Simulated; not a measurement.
Start from this file.

```cif
data_structure
_symmetry_space_group_name_H-M 'P -3 m 1'
_symmetry_Int_Tables_number 164
_cell_length_a 6.1019
_cell_length_b 6.1019
_cell_length_c 4.7758
_cell_angle_alpha 90.000
_cell_angle_beta 90.000
_cell_angle_gamma 120.000
_cell_volume 153.99
loop_
_atom_site_label
_atom_site_type_symbol
_atom_site_symmetry_multiplicity
_atom_site_Wyckoff_symbol
_atom_site_fract_x
_atom_site_fract_y
_atom_site_fract_z
_atom_site_occupancy
Hf1 Hf 1 a 0.00000 0.00000 0.00000 1
F1 F 6 i 0.15848 0.84152 0.23014 1
Rb1 Rb 2 d 0.33333 0.66667 0.69656 1
```

> Give a crystallographic description of this input.

The stoichiometry is Rb2HfF6. Space group: P-3m1 (No. 164). Lattice: primitive hexagonal. In the cell are 2 Rb, 1 Hf, 6 F, which makes 1 formula unit. The polyhedra are HfF6 octahedra; they share no atoms with one another. Hf bonds to six F in an octahedral arrangement at 2.00 Å. F is linked to four Rb and one Hf in a distorted square pyramidal arrangement (2.89 to 3.15 Å to Rb, 2.00 Å to Hf). The Rb atoms are each bonded to twelve F in a distorted anticuboctahedral arrangement at 2.89 to 3.15 Å. With all bonds counted the structure is a three-dimensional framework. Leaving out the bonds to Rb, what remains is separate HfF6 groups.

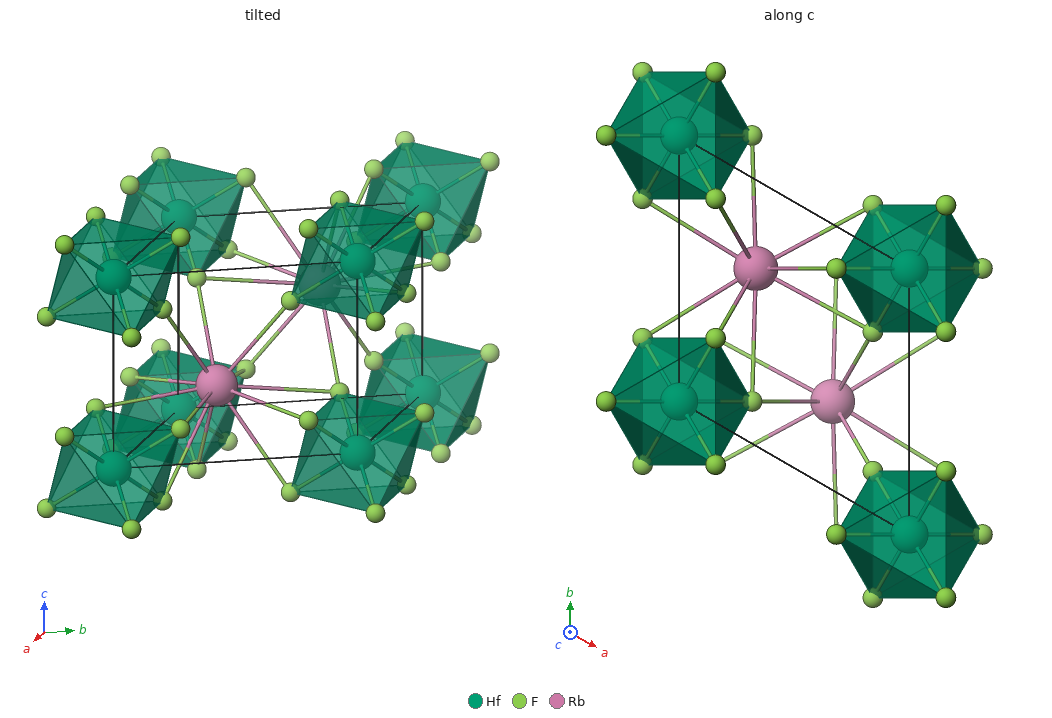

Polyhedral drawing of the structure, looking slightly off an axis and along the c axis. The wireframe shows the conventional unit cell. Some neighbours outside the box are added.

Its origin is a structure as deposited in the Crystallography Open Database, scaled to 102.8 % of the listed volume. What is shown is the relaxed result from DFT, PAW plane waves, r2SCAN.

Cost: the run behind this (9 atoms in its input) took 61 s (wall time) on 2 threads of Intel Xeon 6975P-C (Granite Rapids). Launch command: `dft run input.yaml --threads 2 --pin off --max-ram 3584MiB --backend cpu --events-out ev --progress --plain --runs-dir out`. The host was shared with other jobs. The program was a development build.
